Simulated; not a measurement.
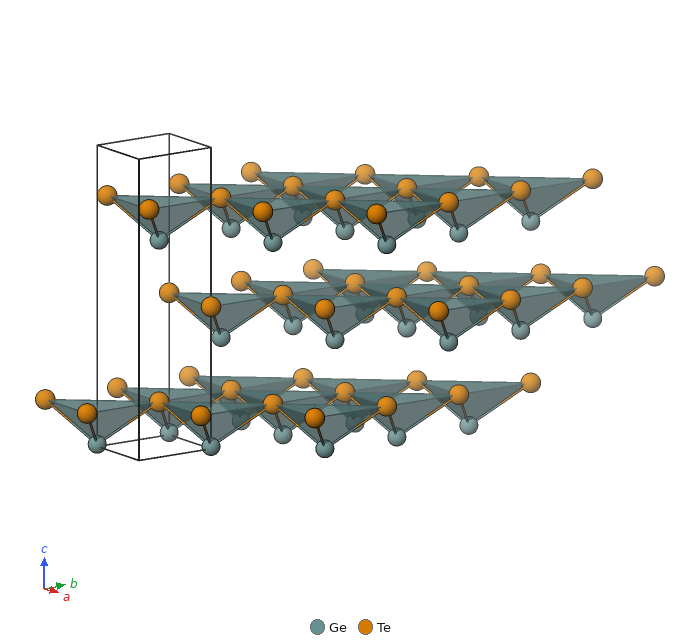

Polyhedra are drawn about Ge (bonds: Ge–Te below 3.1 Å); other atoms are plain spheres.

System GeTe (space group R3m, No. 160); source of the atomic positions: coordinates from a relaxation with DFT r2SCAN, scalar-relativistic, plane waves, PAW.

Sharing among the drawn polyhedra:

```json
{"site": "Ge", "polyhedron": "GeTe3 trigonal pyramid", "corner-sharing neighbours": "6", "edge-sharing": "0", "face-sharing": "0", "bond (Å)": "2.82"}
```

They form layers of corner-sharing trigonal pyramids parallel to (001).

Timing: the r2SCAN cell relaxation behind this (2 atoms in its input) took 3.6 min on one thread of Arm Neoverse V1, with a peak memory of 0.73 GiB. The host was shared with other jobs. The program was a development build.
